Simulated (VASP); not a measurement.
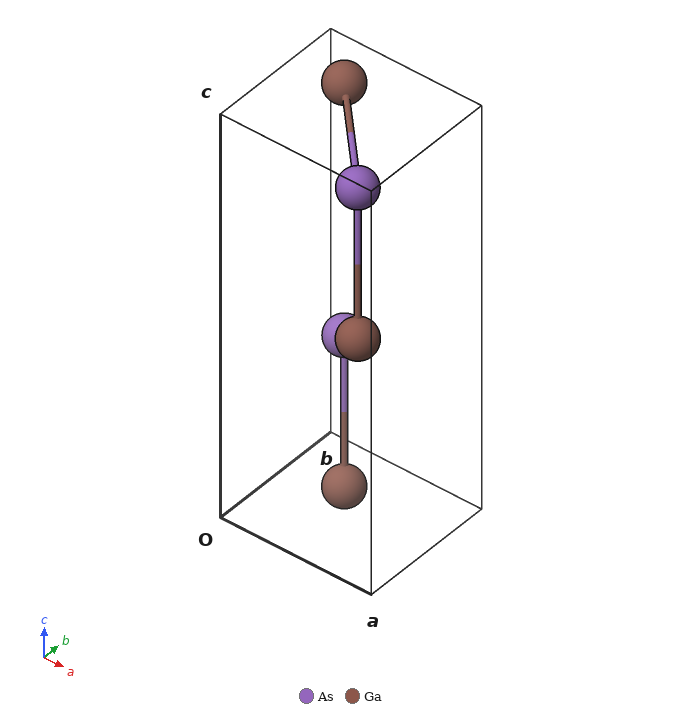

Crystal: GaAs, a cell listed in the Materials Project, as set up for an electronic-structure calculation. One unit cell is drawn above. The drawing is computed from the coordinates (standard cell, symmetry found to 0.002 Å).

```cif
data_structure
_symmetry_space_group_name_H-M 'P 1'
_symmetry_Int_Tables_number 1
_cell_length_a 3.9936
_cell_length_b 3.9936
_cell_length_c 6.5861
_cell_angle_alpha 90.000
_cell_angle_beta 90.000
_cell_angle_gamma 120.000
_cell_volume 90.97
loop_
_atom_site_label
_atom_site_type_symbol
_atom_site_fract_x
_atom_site_fract_y
_atom_site_fract_z
_atom_site_occupancy
As1 As 0.66667 0.33333 0.87402 1
As2 As 0.33333 0.66667 0.37402 1
Ga1 Ga 0.66667 0.33333 0.49998 1
Ga2 Ga 0.33333 0.66667 0.99998 1
```

What is its point group?

Answer. 6mm (C6v), order 12, hexagonal system: one sixfold axis, six mirror planes.

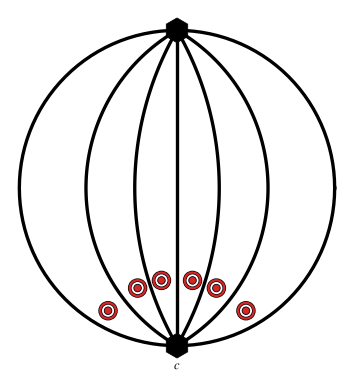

Stereographic projection: filled dots lie in the upper hemisphere, open rings in the lower; heavy lines are mirror planes (a heavy rim: a mirror in the plane of the page); lens, triangle, square and hexagon are 2-, 3-, 4- and 6-fold axes, a lens in an open square is −4, a triangle in an open hexagon −6; thin dashed diameters join the ends of axes that lie in the page; a small open circle marks inversion. The poles are one general form. The b axis points at the viewer.

What does this class allow?

Answer. Class 6mm is not centrosymmetric; polar, so pyroelectricity and piezoelectricity are allowed; it is not chiral. Its Laue class is 6/mmm.

Run time: the PBEsol single point behind this (4 atoms in its input) took 48 s of wall time on one MPI rank of Intel Xeon Platinum 8488C (Sapphire Rapids). The command was `mpirun -np 1 vasp_std > vasp.out`. The host was shared with other jobs, which can slow a run.
